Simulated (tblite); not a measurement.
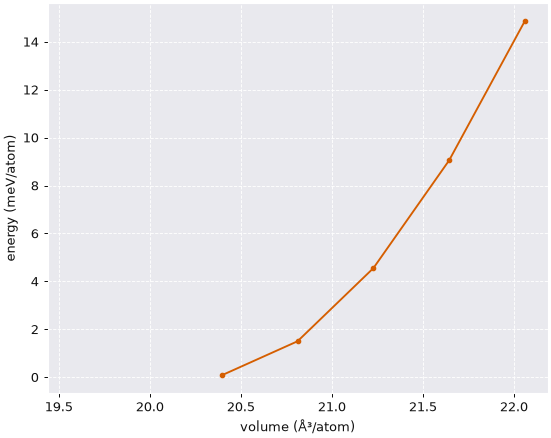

The figure shows the energy against volume for LiBr, space group Fm-3m (No. 225).

Cell as given: a = 3.890 Å, b = 3.890 Å, c = 3.890 Å, α = 60.00°, β = 60.00°, γ = 60.00°; 2 atoms.

Computed with tblite 0.8.0: tight-binding or semiempirical theory, no spin polarisation; energies at scaled volumes of the given cell, shape and fractions fixed, counted from the fit's minimum, third-order Birch-Murnaghan fit. Level: GFN1-xTB.

- k mesh: 1×1×1
- occupations: Fermi–Dirac
- smearing width: 0.05 eV
- potentials: the method's own minimal valence basis
- program settings: supercell 4,4,4

The points at volume 19.56 Å³/atom and 19.98 Å³/atom are left out of the plot. What values does the calculation give there?

```json
{"volume (Å³/atom)": "19.56", "energy (meV/atom)": "2.98"}
{"volume (Å³/atom)": "19.98", "energy (meV/atom)": "0.49"}
```

Note: gamma point supercell.

Time and hardware: 8 timed runs behind this needed 9.2 to 67 s of wall time each (median 9.6 s), on one thread of Arm Neoverse V1. The hosts were shared with other jobs.
